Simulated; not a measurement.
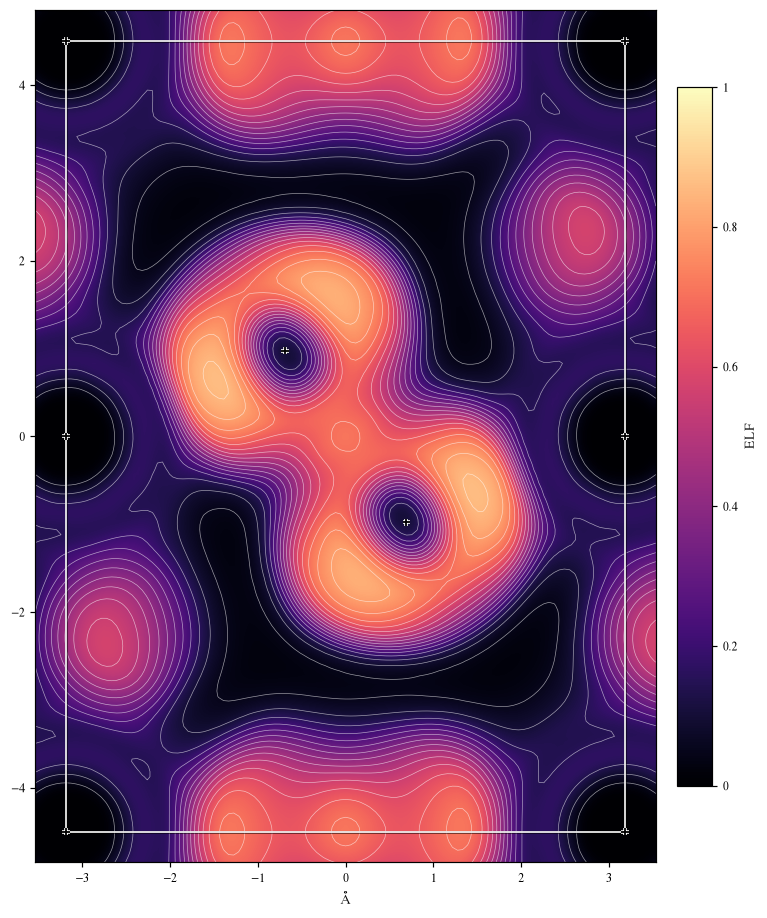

The electron localisation function on a plane through atoms (crosses mark nuclei in the plane).

Level of theory: DFT, PBE, plane waves, PAW.

Candidates:
A. ZnSe$_{2}$, a = 6.36 Å, b = 6.36 Å, c = 6.36 Å, α = 90.00°, β = 90.00°, γ = 90.00°. Space group Pa-3; a structure from a database of computed crystals, not necessarily the ambient phase; started from the database structure prototype, which need not be the ambient phase.
B. NbInO$_{4}$, a = 4.86 Å, b = 5.80 Å, c = 5.15 Å, α = 90.00°, β = 91.02°, γ = 90.00°. Space group P2/c; a structure from a database of computed crystals, not necessarily the ambient phase; started from the database structure prototype, which need not be the ambient phase; computed pressure about 5 GPa in this cell.
C. Na$_{2}$CO$_{3}$, a = 8.96 Å, b = 5.33 Å, c = 6.16 Å, α = 90.00°, β = 102.05°, γ = 90.00°. Space group C2/m; a structure from a database of computed crystals, not necessarily the ambient phase; started from the database structure prototype, which need not be the ambient phase.

Q: Which candidate gave the map?

A: Candidate A: ZnSe$_{2}$ on the (011) plane of the conventional cell, which holds Zn and Se. Se–Se (2.39 Å): the ELF peaks at about 0.70 between the atoms. Zn–Se (2.68 Å): the ELF is about 0.55 at the midpoint and 0.15 at its lowest between the atoms.

Wall-clock times with 12 atoms in the input: PBE band structure, 13 s; PBE relaxation (2 runs), 28 s to 1.9 min each. They ran on one NVIDIA H100 GPU, with 2 threads of AMD EPYC 7R13 (Zen 3). Each time covers all that its run computed. The hosts were shared with other jobs. The program was a development build.
